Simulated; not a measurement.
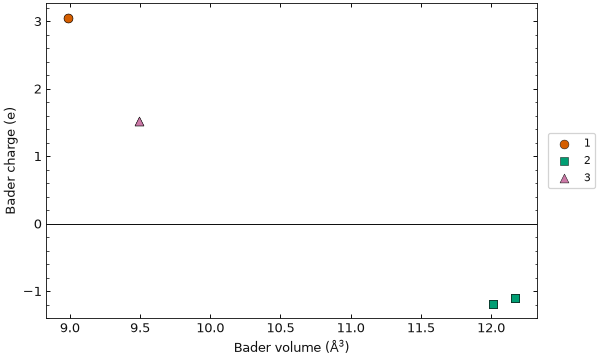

Bader charges of the atoms (positive: electrons lost), against the volumes of their basins.

Calculation on FeWO₄, space group P2/c (No. 13), 12 atoms in the cell.

Computed with an electronic-structure code: DFT with PBE, PAW plane waves, Ueff = 5.45 eV on Fe d; Ueff = 3 eV on W d, spin-polarised, 4×3×4 k mesh, 420 eV cutoff, Fermi-Dirac smearing of 0.12 eV.

Which number is which element?

Answer. 1 is W; 2 is O; 3 is Fe. The Bader charges are W +3.05 e, Fe +1.53 e and O from −1.19 to −1.10 e.

The atoms aren't at rest in this cell (largest force 0.8 eV/Å), so the relaxed material can differ. The cell is at 10 GPa in this functional. Spin-orbit coupling is left out, which matters for W.

Run time: the run behind this (12 atoms in its input) took 2.6 min (wall time) on 2 threads (processor not recorded). The program was a development build.
